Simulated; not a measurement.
InSe

Input

```
crystal:
  lattice:
    - [4.0473293151, 0.0, 0.0]
    - [-2.0236646576, 3.5050900044, 0.0]
    - [0.0, 0.0, 18.05206491]
  atoms:
    - { symbol: In, position: [0.3333333333, 0.6666666667, 0.07739049] }
    - { symbol: In, position: [0.3333333333, 0.6666666667, 0.92260951] }
    - { symbol: In, position: [0.0, 0.0, 0.42260632] }
    - { symbol: In, position: [0.0, 0.0, 0.57739368] }
    - { symbol: Se, position: [0.3333333333, 0.6666666667, 0.35298428] }
    - { symbol: Se, position: [0.3333333333, 0.6666666667, 0.64701572] }
    - { symbol: Se, position: [0.6666666667, 0.3333333333, 0.14699993] }
    - { symbol: Se, position: [0.6666666667, 0.3333333333, 0.85300007] }
hamiltonian:
  xc: pbesol
  pseudopotentials: { kind: paw }
kpoints:
  mp_grid: { grid: [8, 8, 2] }
  band_path:
    path:
      - [[0.0, 0.0, 0.0], [0.5, 0.0, 0.0], [0.3333333333, 0.3333333333, 0.0], [0.0, 0.0, 0.0], [0.0, 0.0, 0.5], [0.5, 0.0, 0.5], [0.3333333333, 0.3333333333, 0.5], [0.0, 0.0, 0.5]]
      - [[0.5, 0.0, 0.5], [0.5, 0.0, 0.0]]
      - [[0.3333333333, 0.3333333333, 0.0], [0.3333333333, 0.3333333333, 0.5]]
    npoints: 10
scf:
  occupations: { method: fermi_dirac, width: 0.05 }
  n_extra_bands: 20
output:
  forces: true
  stress: true
  eigenvalues: true
  fatbands: true
  write_density: true
  write_potential: true
  elf: true
  volumetric_format: npy
```

Run with:

```sh
dft run input.yaml --threads 4 --pin off --max-ram 11264MiB --backend cpu --events-out ev --progress --plain --runs-dir out
```

Below, planes, directions and counts refer to the conventional cell (a = 4.05 Å, b = 4.05 Å, c = 18.05 Å, α = 90.00°, β = 90.00°, γ = 120.00°).

Space group P-6m2; a structure from a database of computed crystals, not necessarily the ambient phase.

Level of theory: Kohn-Sham DFT of a periodic cell, PBEsol, built-in PAW.

In a PAW calculation such maps are meaningful between the atoms, not at the nuclei.

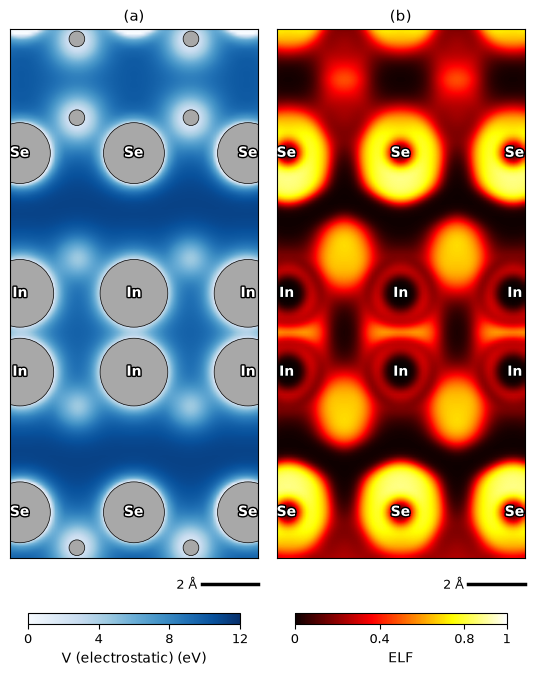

Figure 1. (a) electrostatic potential (local pseudopotential plus Hartree) felt by an electron; (b) ELF on the (010) plane of the conventional cell. Grey discs cover the atomic cores in the potential map.

**Interpret the plot.**

The section cuts through In and Se sites.
In–In (2.79 Å): the ELF reaches about 0.55 near the midpoint.
The ELF also peaks beside Se, away from the bonds: lone-pair regions.
Outside the cores the potential energy rises away from the atoms and is highest about 2.3 Å from the nearest atoms; its zero is arbitrary.

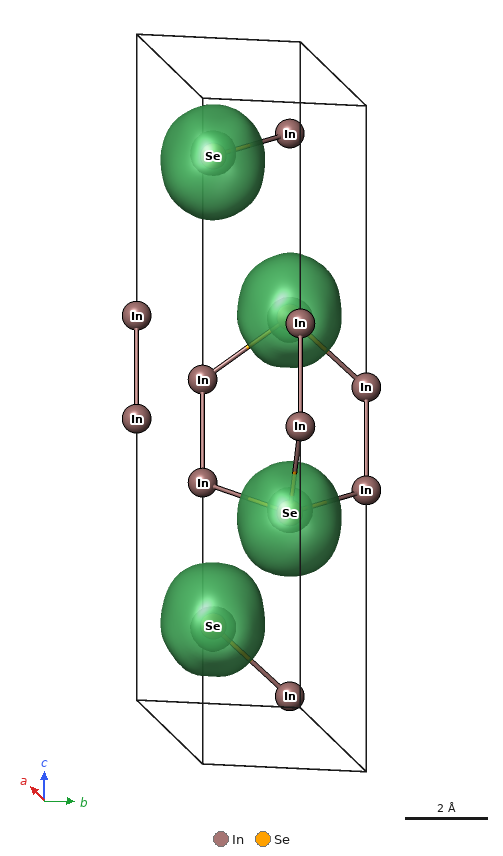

Figure 2. Isosurface of the electron localisation function at 0.65 (green), seen at an oblique angle. Only the valence region is drawn (cores and ρ < 0.01 e/Å³ removed). Sticks mark near contacts.

**Identify the bonds, lone pairs and shells in this picture.**

The ELF exceeds this value in four regions wrapped around Se (the valence shell of each), counted in one cell of 8 atoms. Any copies at cell faces, edges or corners count once. Along the contacts the grid gives the following. In–Se (2.65 Å): the ELF is about 0.50 at the midpoint.

**Does the calculation give a band gap?**

It is gapped, with a Kohn–Sham gap of 0.64 eV on the k-point mesh, an upper bound to the gap of this method.

The PBEsol band structure behind this (8 atoms in its input) needed 25 s of wall time on 4 threads of Intel Xeon 6975P-C (Granite Rapids), with a peak memory of 1.5 GiB. The host was shared with other jobs. The program was a development build.
